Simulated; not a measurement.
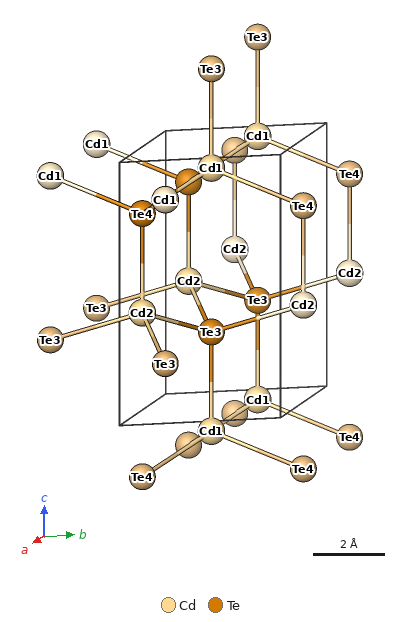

**Figure 1.** The structure as given in the input (ball-and-stick view of the cell of the calculation, repeated 2 × 1 × 1, seen slightly off an axis; neighbours outside the cell are drawn fainter; atoms are numbered from 1 in the order of the input). Near neighbours in the crystal (not all of them lie inside the picture): Cd has 4 Te at 2.86 to 2.87 Å; Te has 4 Cd at 2.86 to 2.87 Å.

Band-structure calculation, with input and output: CdTe

System: CdTe (P6₃mc, 4 atoms in the cell).
Method: DFT, r2SCAN, plane waves, PAW, no spin polarisation.

The structure derives from a Materials Project entry. The geometry comes from this level: r2SCAN (a point of a series of strains). It belongs to a series of runs on one base structure; here: biaxial_xy strain +1.2%. Figures and captions count atoms from 1; the log counts them from 0 in places.

Log
```
scf.n_extra_bands = 5 over 36 filled bands (N_el = 72.0): the run solves 41 bands
Engine: dft, x86_64-unknown-linux-gnu
Pseudopotentials: kind: paw
Pseudopotential: Cd, paw, valence charge 20, recommended cutoff 500 eV (meta_gga), Cd.paw
Pseudopotential: Te, paw, valence charge 16, recommended cutoff 500 eV (meta_gga), Te.paw
Functional definition: r2SCAN
  parameter k0 = 0.174
  parameter k1 = 0.065
  parameter a1 = 4.9479
  exchange = r2scan_x(k0 = k0, k1 = k1, a1 = a1)
  correlation = r2scan_c
Crystal: 4 atoms, lattice volume = 144.770 Å³
Basis set: ecut = 500 eV, 3693 PW (Γ), exchange–correlation on 144×144×240 points (64 copies of the dense FFT grid, shifted against one another)
Bands: 41, of which v1, the nominal top of the filled ones, is band 36 counted from 1 (35 counted from 0)
Symmetry: 12 space group operations
Space group: P63mc (ITA 186), of the structure as read, at distance tolerance 5.3e-5 Å
k-points: 21 of 144 (time reversal used)
Non-local potential: Cd, projectors of the file, l = 0: 3, l = 1: 2, l = 2: 2, l = 3: 1
Non-local potential: Te, projectors of the file, l = 0: 2, l = 1: 2, l = 2: 2, l = 3: 2
PAW form: soft (Blöchl's): semilocal exchange-correlation on the pseudo side does not see the compensation charge
PAW frozen core: Cd, regenerated for the run's functional (the file was generated under x = pbe(κ = 0.804, μ = 0.2195149727645171), c = pbe(β = 0.06672455060314922))
PAW frozen core: Te, regenerated for the run's functional (the file was generated under x = pbe(κ = 0.804, μ = 0.2195149727645171), c = pbe(β = 0.06672455060314922))
PAW one-centre angular grid: Cd, 590 points (default); XC on 160 Gauss nodes
PAW one-centre angular grid: Te, 590 points (default); XC on 160 Gauss nodes
Initial density: superposition of atomic densities (neutral atoms: chi_scale 0, normalization atom), corrected by the library's trained network
Initial wavefunctions: pseudopotential atomic-orbital guess
Functional: x = r2scan, c = r2scan; τ floored in thin density (d = 2e-4 eV/Å³)
SCF iter   1: F=—  HF=-30528.240571 eV  |F-HF|=—  |Δ(HF+E_count)|=         —  Δρ=4.38e-3  dr2=1.65e-2  dr2_τ=2.14e-2  ethr=1.77e-3  ⟨swp⟩=5.0  Hψ=2733  notcnv=0  defer=60
preconditioner: auto → Resta (q_TF=auto, 2.428 Å⁻¹)  ε∞=3.9  [insulator: Δε(μ)=1.106 eV  Ē_g=10.829 eV  n_scr=34 (ndim 8)  ℏωp=18.5 eV  f_vac=0.205  ε∞_Penn≈3.9]
SCF iter   2: F=—  HF=-30528.251216 eV  |F-HF|=—  |Δ(HF+E_count)|=   1.06e-2  Δρ=2.41e-3  dr2=4.15e-3  dr2_τ=7.49e-4  ethr=2.30e-5  ⟨swp⟩=3.0  Hψ=1491  notcnv=0  defer=62
SCF iter   3: F=—  HF=-30528.253448 eV  |F-HF|=—  |Δ(HF+E_count)|=   2.23e-3  Δρ=5.90e-4  dr2=5.24e-4  dr2_τ=1.42e-5  ethr=5.76e-6  ⟨swp⟩=3.0  Hψ=1447  notcnv=0  defer=62
SCF iter   4: F=—  HF=-30528.253697 eV  |F-HF|=—  |Δ(HF+E_count)|=   2.49e-4  Δρ=1.38e-4  dr2=4.95e-5  dr2_τ=1.73e-6  ethr=7.28e-7  ⟨swp⟩=2.0  Hψ=1279  notcnv=0  defer=62
SCF iter   5: F=—  HF=-30528.253659 eV  |F-HF|=—  |Δ(HF+E_count)|=   3.74e-5  Δρ=5.67e-5  dr2=6.17e-6  dr2_τ=1.83e-7  ethr=6.88e-8  ⟨swp⟩=2.0  Hψ=1428  notcnv=0  defer=37
SCF iter   6: F=—  HF=-30528.253664 eV  |F-HF|=—  |Δ(HF+E_count)|=   4.54e-6  Δρ=1.21e-5  dr2=3.91e-7  dr2_τ=4.57e-9  ethr=8.57e-9  ⟨swp⟩=2.0  Hψ=1218  notcnv=0  defer=37
SCF iter   7: F=-30528.253664 eV  HF=-30528.253664 eV  |F-HF|=1.93e-10  |Δ(HF+E_count)|=   3.58e-7  Δρ=2.99e-6  dr2=1.21e-8  dr2_τ=3.83e-10  ethr=1.39e-10  ⟨swp⟩=16.6  Hψ=6647  notcnv=0
SCF 1 converged in 7 iterations: F = -30528.253664 eV  dr2 = 1.21e-8
  greatest PAW one-centre occupation: 1.001 electrons in one spin orbital (limit 2), on the Cd atom at site 1 (counted from 0), in its partial waves of l = 1
NSCF: frozen V_eff on 6 k-points
SCF converged after 7 iterations
Free energy (F): -30528.253664 eV
Harris-Foulkes:  -30528.253664 eV  (|F-HF|=1.93e-10)
Internal energy: -30528.253664 eV  (E = F + TS)
E sigma→0 (E₀):  -30528.253664 eV
Fermi energy:    6.363059 eV
--- Per-component energies (eV) ---
  E_band       = -1704.260922
  E_kinetic    = 1369.533123
  E_local      = -11134.327300  (includes V_loc(G=0)·N_el)
  E_nonlocal   = -551.228469
  E_hartree    = 5592.220988
  E_xc         = -565.797786
  E_vxc        = -713.636725  (∫ρ·V_xc dr)
  E_paw        = -17586.277429  (= ΣΔE_a)
  E_vpaw       = -1907.459445  (= ΣTr[D̂ρ^β])
  E_aug_tail   = -0.000063  (compensation charges beyond the density's cutoff)
  E_vtau       = 48.415407  (kinetic-family band-sum trace: ∫τ·v_τ [+ j·A + Jᵃ·Aᵃ] dr)
  E_ewald      = -7651.816897
  E_core_change = -0.559830  (= ΣΔE_core)
  E_smearing   = -0.000000  (= −TS)
  E_closure    = -0.000000  (closes the sum)
  Σ components = -30528.253664   (vs F -30528.253664, Δ=0.00e0)
--- Forces (eV/Å), atoms counted from 1 ---
  atom   1  Cd     0.00000000    -0.00000000     0.00018784
  atom   2  Cd     0.00000000     0.00000000     0.00018784
  atom   3  Te     0.00000000    -0.00000000    -0.00019322
  atom   4  Te     0.00000000     0.00000000    -0.00019322
  max |Σ_I F_I| component: 1.08e-5 eV/Å
--- Stress (GPa, compression-positive) ---
       -1.108340       0.000000       0.000000
        0.000000      -1.108340       0.000000
        0.000000       0.000000      -0.637373
  P = ⅓ Tr σ = -0.9514 GPa (-9.514 kbar)
--- Band table (eV; the first three rows and the last of 21) ---
  k-point 0: bands = ["-98.4505", "-98.4504", "-58.6032", "-58.6031", "-58.6030", "-58.6030", "-58.6029", "-58.6029", "-30.2633", "-30.2633", "-30.2632", "-30.2632", "-30.2632", "-30.2632", "-30.2542", "-30.2542", "-30.2539", "-30.2539", "-4.8094", "-4.4527", "-2.0367", "-2.0326", "-2.0326", "-1.9902", "-1.9902", "-1.8214", "-1.8214", "-1.7932", "-1.7932", "-1.4591", "2.2523", "5.6247", "5.6247", "6.3568", "6.3631", "6.3631", "7.5137", "8.2945", "11.3494", "11.3494", "11.6991"]
  k-point 1: bands = ["-98.4505", "-98.4504", "-58.6032", "-58.6031", "-58.6030", "-58.6030", "-58.6029", "-58.6029", "-30.2632", "-30.2632", "-30.2632", "-30.2632", "-30.2632", "-30.2632", "-30.2541", "-30.2541", "-30.2539", "-30.2539", "-4.7546", "-4.5012", "-2.0274", "-2.0274", "-1.9975", "-1.9975", "-1.9935", "-1.8164", "-1.8164", "-1.7964", "-1.7964", "-1.6056", "2.7174", "5.2681", "5.7223", "5.7223", "6.2426", "6.2426", "8.3876", "8.4265", "11.4026", "11.4546", "11.4546"]
  k-point 2: bands = ["-98.4505", "-98.4505", "-58.6032", "-58.6032", "-58.6030", "-58.6030", "-58.6030", "-58.6030", "-30.2632", "-30.2632", "-30.2632", "-30.2632", "-30.2632", "-30.2632", "-30.2540", "-30.2540", "-30.2540", "-30.2540", "-4.6248", "-4.6248", "-2.0136", "-2.0136", "-2.0136", "-2.0136", "-1.8465", "-1.8465", "-1.8056", "-1.8056", "-1.8056", "-1.8056", "3.8501", "3.8501", "5.9713", "5.9713", "5.9713", "5.9713", "8.6989", "8.6989", "11.7806", "11.7806", "11.7806"]
  k-point 20: bands = ["-98.4504", "-98.4504", "-58.6032", "-58.6032", "-58.6030", "-58.6030", "-58.6030", "-58.6030", "-30.2633", "-30.2633", "-30.2632", "-30.2632", "-30.2628", "-30.2628", "-30.2540", "-30.2540", "-30.2540", "-30.2540", "-4.3754", "-4.3754", "-1.9480", "-1.9480", "-1.9391", "-1.9391", "-1.8216", "-1.8216", "-1.8175", "-1.8175", "-1.3417", "-1.3417", "2.3629", "2.3629", "4.0999", "4.0999", "5.3561", "5.3561", "9.6815", "9.6815", "11.7907", "11.7907", "12.2545"]
```

File bands.tsv
```
# k_distance	band_0	band_1	band_2	band_3	band_4	band_5	band_6	band_7	band_8	band_9	band_10	band_11	band_12	band_13	band_14	band_15	band_16	band_17	band_18	band_19	band_20	band_21	band_22	band_23	band_24	band_25	band_26	band_27	band_28	band_29	band_30	band_31	band_32	band_33	band_34	band_35	band_36	band_37	band_38	band_39	band_40
# fermi_ev = 6.363059
# lock_threshold_ev = 1e-6
# [0, 0, 0] at k_distance = 0.000000
# [0.5, 0, 0] at k_distance = 0.773296
# [0.3333333333, 0.3333333333, 0] at k_distance = 1.219759
# [0, 0, 0.5] at k_distance = 2.203809
# [0.5, 0, 0.5] at k_distance = 2.977106
# [0.3333333333, 0.3333333333, 0.5] at k_distance = 3.423568
# levels_relative_to = fermi_ev
# free_energy_ev = -30528.253664
# largest_residual_norms_ev = 5.263e-4 5.101e-4 3.494e-4 3.796e-4 3.240e-4 4.375e-4 3.560e-4 3.662e-4 3.864e-4 4.166e-4 4.392e-4 4.195e-4 4.038e-4 4.509e-4 3.938e-4 3.821e-4 3.980e-4 4.385e-4 1.003e-3 1.487e-3 6.944e-4 1.012e-3 1.000e-3 1.020e-3 9.872e-4 7.860e-4 8.868e-4 8.148e-4 1.103e-3 1.471e-3 1.899e-3 2.092e-3 1.030e-3 1.123e-3 1.145e-3 1.393e-3 1.215e-3 1.430e-3 1.611e-3 2.570e-3 2.174e-3
0.000000	-104.813521	-104.813505	-64.966249	-64.966187	-64.966017	-64.966017	-64.966006	-64.966006	-36.626312	-36.626312	-36.626281	-36.626281	-36.626276	-36.626231	-36.617259	-36.617259	-36.616911	-36.616911	-11.172441	-10.815779	-8.399800	-8.395649	-8.395649	-8.353245	-8.353245	-8.184493	-8.184493	-8.156276	-8.156276	-7.822187	-4.110726	-0.738366	-0.738366	-0.006227	0.000000	0.000000	1.150670	1.931415	4.986348	4.986348	5.335997
0.773296	-104.813507	-104.813491	-64.966223	-64.966206	-64.966057	-64.966050	-64.966027	-64.966015	-36.626620	-36.626498	-36.626062	-36.626015	-36.626012	-36.625890	-36.617217	-36.617111	-36.617052	-36.616722	-10.827104	-10.718432	-8.346712	-8.341284	-8.270345	-8.261458	-8.223873	-8.194843	-8.166806	-8.142381	-7.862014	-7.688208	-4.069694	-3.518793	-2.462754	-1.718768	-1.252085	-0.704031	2.765311	3.040323	4.475631	5.645891	6.001973
1.219759	-104.813499	-104.813499	-64.966214	-64.966214	-64.966045	-64.966045	-64.966044	-64.966030	-36.626335	-36.626335	-36.626247	-36.626201	-36.625953	-36.625953	-36.617226	-36.617020	-36.617020	-36.616809	-10.747240	-10.747240	-8.350519	-8.294850	-8.294850	-8.264755	-8.188116	-8.188116	-8.187272	-8.158046	-7.709481	-7.709481	-3.704520	-3.704520	-2.786166	-1.757402	-1.757402	-1.590229	3.791396	4.404453	4.404453	6.727431	6.796426
2.203809	-104.813511	-104.813511	-64.966219	-64.966219	-64.966011	-64.966011	-64.966011	-64.966011	-36.626296	-36.626296	-36.626296	-36.626296	-36.626253	-36.626253	-36.617085	-36.617085	-36.617085	-36.617085	-10.987832	-10.987832	-8.376633	-8.376633	-8.376633	-8.376633	-8.209516	-8.209516	-8.168630	-8.168630	-8.168630	-8.168630	-2.512977	-2.512977	-0.391809	-0.391809	-0.391809	-0.391809	2.335871	2.335871	5.417579	5.417579	5.417579
2.977106	-104.813510	-104.813510	-64.966219	-64.966219	-64.966053	-64.966053	-64.966022	-64.966022	-36.626598	-36.626598	-36.626037	-36.626037	-36.625915	-36.625915	-36.617136	-36.617136	-36.616919	-36.616919	-10.763996	-10.763996	-8.323301	-8.323301	-8.304191	-8.304191	-8.199953	-8.199953	-8.157608	-8.157608	-7.786237	-7.786237	-4.064752	-4.064752	-1.261051	-1.261051	-1.247740	-1.247740	2.642976	2.642976	4.244495	4.244495	7.162822
3.423568	-104.813497	-104.813497	-64.966217	-64.966217	-64.966042	-64.966042	-64.966036	-64.966036	-36.626392	-36.626392	-36.626221	-36.626221	-36.625897	-36.625897	-36.617019	-36.617019	-36.617018	-36.617018	-10.738490	-10.738490	-8.311082	-8.311082	-8.302189	-8.302188	-8.184670	-8.184670	-8.180570	-8.180570	-7.704775	-7.704775	-4.000192	-4.000192	-2.263195	-2.263195	-1.006946	-1.006946	3.318467	3.318467	5.427673	5.427673	5.891434
```

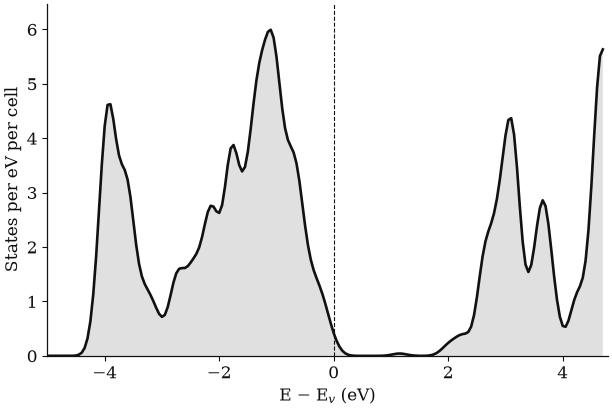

**Figure 2.** Density of states (the curve is built from the levels of the k mesh with Gaussians 0.3 eV wide, which also blur the band edges), with energies from the valence-band top. There is a gap of 1.15 eV on the k-point mesh. Small ripples come from the finite k-point mesh.

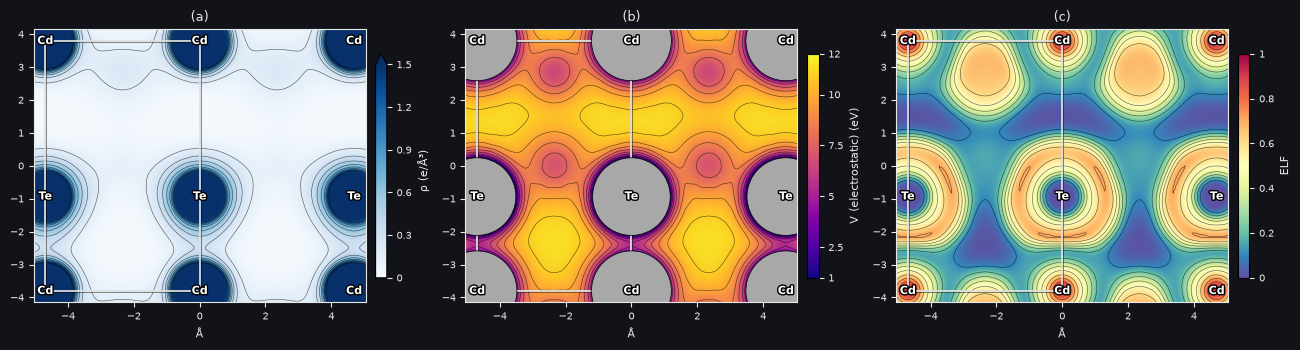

**Figure 3.** (a) valence charge density (pseudo); (b) electrostatic potential (local pseudopotential plus Hartree) felt by an electron; (c) electron localisation function on the (010) plane of the conventional cell. Grey discs, where drawn, cover atomic cores. The section cuts through Cd and Te sites. Cd–Te (2.86 Å): ρ is about 0.33 e/Å³ halfway; the ELF peaks at about 0.70 in the valence shell of Te, 1.2 Å from its nucleus, and drops to about 0.15 between the two atoms. Away from the nuclei the density in this plane falls to 0.01 e/Å³ at its lowest. The strong features right at Cd lie inside the PAW spheres (semicore, d or f shells) and say nothing about bonding. Outside the cores the potential energy rises away from the atoms and is highest about 2.7 Å from the nearest atoms; outside the discs it spans about 10 eV, and its zero is arbitrary. In a PAW calculation such maps are meaningful between the atoms, not at the nuclei.

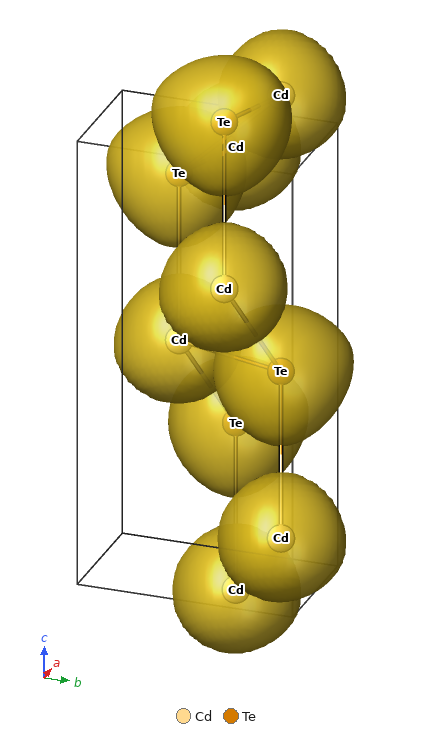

**Figure 4.** Isosurface of the valence pseudo-density at 0.4 e/Å³ (yellow), seen at an oblique angle. Sticks mark near contacts. The outline is the cell set on symmetry axes. At this value the density breaks into separate islands; it holds about 85 % of the electrons treated as valence (semicore included). It is pinched off along the Cd–Te (2.86 Å) contacts. On the grid the lowest density along these lines, outside the cores, is 0.31 e/Å³ (Cd–Te, 2.86 Å).

This output came from the following input.

The input
```yaml
crystal:
  lattice:
    - [4.6910857984, 0.0, 0.0]
    - [-2.3455428992, 4.0625994728, 0.0]
    - [0.0, 0.0, 7.5962967772]
  atoms:
    - { symbol: Cd, position: [0.3333333333, 0.6666666667, -0.0009307984] }
    - { symbol: Cd, position: [0.6666666667, 0.3333333333, 0.4990692016] }
    - { symbol: Te, position: [0.3333333333, 0.6666666667, 0.3759307984] }
    - { symbol: Te, position: [0.6666666667, 0.3333333333, 0.8759307984] }
kpoints:
  mp_grid: { grid: [6, 6, 4] }
  band_path:
    path:
      - [0.0, 0.0, 0.0]
      - [0.5, 0.0, 0.0]
      - [0.3333333333, 0.3333333333, 0.0]
      - [0.0, 0.0, 0.5]
      - [0.5, 0.0, 0.5]
      - [0.3333333333, 0.3333333333, 0.5]
    npoints: 1
hamiltonian:
  xc: r2scan
scf:
  occupations: { method: fixed }
  n_extra_bands: 5
output:
  forces: true
  stress: true
  eigenvalues: true
  write_density: true
  write_potential: true
  elf: true
  volumetric_format: npy
```

Run as:
```bash
dft run input.yaml --threads 4 --pin off --max-ram 4608MiB --backend cpu --events-out ev --progress --plain --runs-dir out
```

Results in brief

| quantity | value |
| --- | --- |
| outcome | converged |
| space group (tolerance 0.01 Å) | P6₃mc (186) |
| electrons treated | 72 |
| free energy | −30528.2537 eV |
| Fermi energy | 6.363 eV |
| gap on the k-point mesh | 1.15 eV |
| pressure | −0.95 GPa |
| largest force (length of the vector) | under 0.001 eV/Å |
| hardware | 4 threads of AMD EPYC (Zen 3), 64 GiB of memory available, shared host |
| wall time | 5.7 s (CPU time 21 s) |
| peak memory | 0.79 GiB |

Remarks

Spin-orbit coupling is left out, which matters for Te.
